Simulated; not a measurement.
The structure in question:

Space group Fm-3m (No. 225). a = 5.090 Å, b = 5.090 Å, c = 5.090 Å, α = 90.00°, β = 90.00°, γ = 90.00°
| atom | site | symmetry | x | y | z |
| --- | --- | --- | --- | --- | --- |
| Zr | 4a | m-3m | 0.0000 | 0.0000 | 0.0000 |
| O | 8c | -43m | 0.2500 | 0.7500 | 0.7500 |

**Before looking at a picture, describe the arrangement of atoms.**

The formula is ZrO2. The structure has Fm-3m (No. 225) symmetry and a face-centred cubic lattice. In terms of structure types, this is fluorite (CaF₂ type). In the cell are 4 Zr, 8 O, which makes 4 formula units. About every Zr there are eight O in a cubic arrangement at 2.20 Å. O bonds to four Zr in a tetrahedral arrangement at 2.20 Å. Some metal-metal contacts may not be counted. The bonds build a three-dimensional framework.

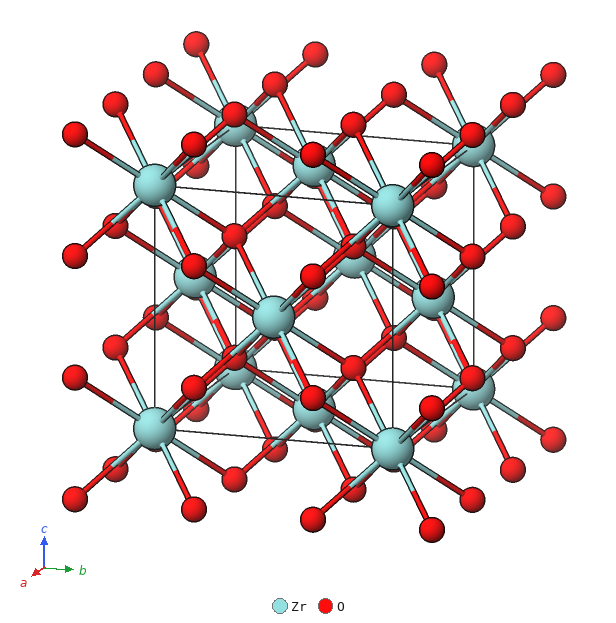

Structure drawing (ball-and-stick), viewed slightly off an axis. The edges of the conventional unit cell are marked. Bonds that leave the box are completed with the atoms at their other ends.

Provenance: a structure listed in the Materials Project. Earlier steps of the study may have refined or changed the cell and positions. The program was used for an electronic-structure calculation on it.

A run of the calculation behind this (3 atoms in its input) needed 5.8 s of wall time on one thread of Arm Neoverse V1. Launch command: `dft run input.yaml --threads 1 --pin off --max-ram 2560MiB --backend cpu --events-out ev --progress --plain --runs-dir out`. The host was shared, and the program was a development build.
